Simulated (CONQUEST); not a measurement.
## Li2O: 7 runs along one coordinate

System: Li2O (6 atoms in the cell).
Method: Kohn-Sham DFT of a periodic cell, PBE, PseudoDojo NC PBE, no spin polarisation (CONQUEST 1.3).

The 7 runs differ only in the geometry, by an even scaling of the cell at fixed fractional positions. The structure derives from a Materials Project entry.

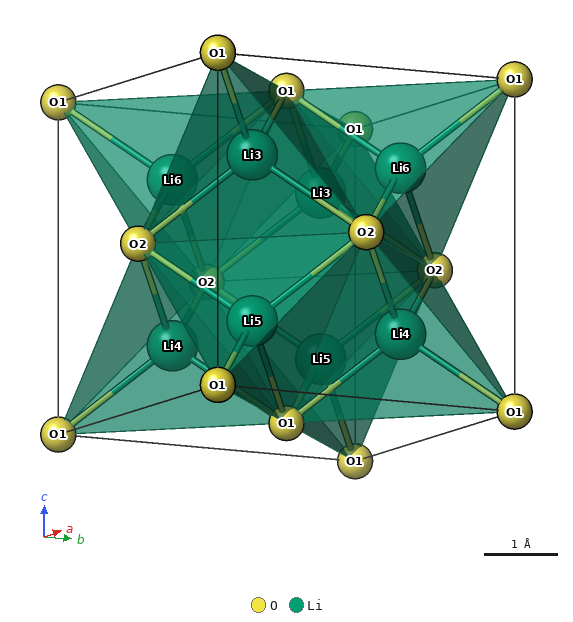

Figure 1. The structure of run 4 (polyhedral view of the cell 2 times as large as that of the calculation, set on its symmetry axes, seen at an oblique angle; polyhedra are completed across the faces of the cell; atoms are numbered from 1 in the order of the input).

### Input of run 4
```
IO.Title Li2O
IO.Coordinates coords.dat
IO.FractionalAtomicCoords T
IO.Iprint 2
IO.Iprint_init 1
General.NumberOfSpecies 2
General.PseudopotentialType hamann
AtomMove.TypeOfRun static
AtomMove.FullStress T
Grid.PointsAlongX 36
Grid.PointsAlongY 36
Grid.PointsAlongZ 60
DM.SolutionMethod diagon
Diag.MPMesh T
Diag.GammaCentred T
Diag.MPMeshX 8
Diag.MPMeshY 8
Diag.MPMeshZ 6
Diag.kT 0.00183747
minE.SCTolerance 1e-6
SC.MaxIters 100
IO.AtomChargeOutput T
%block ChemicalSpeciesLabel
1 16.000 O
2 6.940 Li
%endblock
```

Command:
```bash
OMP_NUM_THREADS=1 Conquest
```

Lattice vectors (Å) and fractional positions of run 4:
```
   3.290669    0.000000    0.000000
   0.000000    3.290669    0.000000
   0.000000    0.000000    4.653709
O   0.000000  0.000000  0.000000
O   0.500000  0.500000  0.500000
Li  0.000000  0.500000  0.750000
Li  0.500000  0.000000  0.250000
Li  0.000000  0.500000  0.250000
Li  0.500000  0.000000  0.750000
```

Run 5 has the same physical settings and fractional positions; its lattice vectors (Å) are:
```
   3.312462    0.000000    0.000000
   0.000000    3.312462    0.000000
   0.000000    0.000000    4.684529
```

### Results, with one run withheld

```tsv
run	volume per atom (Å³)	free energy per atom, from the lowest run given (meV)	pressure (GPa)	gap on the mesh (eV)
1	7.895	12.22	6.90	5.66
2	8.063	6.16	4.74	5.48
3	8.231	2.18	2.87	5.31
4	8.399	0.00	1.27	5.15
5	8.567	?	?	?
6	8.735	0.62	−1.74	4.84
7	8.903	3.19	−3.19	4.70
```

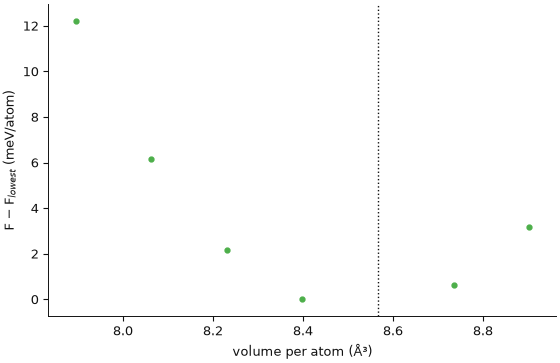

Figure 2. Free energy per atom of the runs given; the dotted line marks run 5.

Fit the runs given and predict run 5.

A cubic polynomial in V^(−2/3) (the Birch–Murnaghan form), fitted to the 6 runs given, misses them by at most 0.02 meV per atom. With x = V^(−2/3) − 0.24280 Å⁻², it reads F = 0.35638 + 525.27 x + 79352 x² − 1.402e+05 x³ (meV per atom). At run 5 it gives −0.47 meV per atom, and the run itself gives −0.46. The slope of the fit gives a pressure −dF/dV of −0.33 GPa there, and the run prints −0.27 GPa. The two needn't agree exactly: the fit is approximate, and the printed stress is taken on a finite basis. The fit has its minimum at 8.531 Å³ per atom, where V d²F/dV² gives 77.3 GPa: the bulk modulus at this level, since symmetry fixes the shape and the positions. The gap on the mesh goes, without turning, from 5.66 eV in run 1 to 4.70 eV in run 7; run 5 has 4.99 eV. These are gaps of this functional on this mesh, which can miss the band edges; they aren't the measured gap.

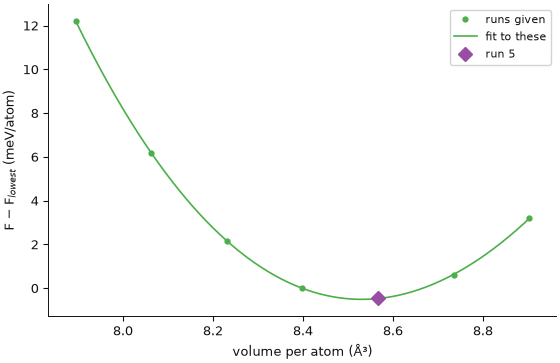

Figure 3. The fit and the withheld run.

### Some lines of the output (run 5)
```
[...]
      Using Fermi-Dirac smearing
          DFT Total Energy                 :       -61.895506658145997 Ha
          DFT Total Energy                 :       -62.038188752529322 Ha
          DFT Total Energy                 :       -62.093490133176147 Ha
          DFT Total Energy                 :       -62.093187891000333 Ha
          DFT Total Energy                 :       -62.093499165776535 Ha
          DFT Total Energy                 :       -62.093511896666463 Ha
          DFT Total Energy                 :       -62.093511909628752 Ha
      |* DFT total energy        =       -62.093511909628752 Ha
    force: Average pressure:     -0.26855319 GPa
```

Notes: Points of doubt noted for this run: small atomic basis. With a small basis of atomic orbitals these values can differ much from converged plane-wave results.

Timing: 7 timed runs behind this (PBE equation of state) needed 3 to 3.8 min of wall time each (median 3.5 min), on one thread of Intel Xeon Platinum 8259CL (Skylake/Cascade Lake). The hosts were shared, so the times are rough.
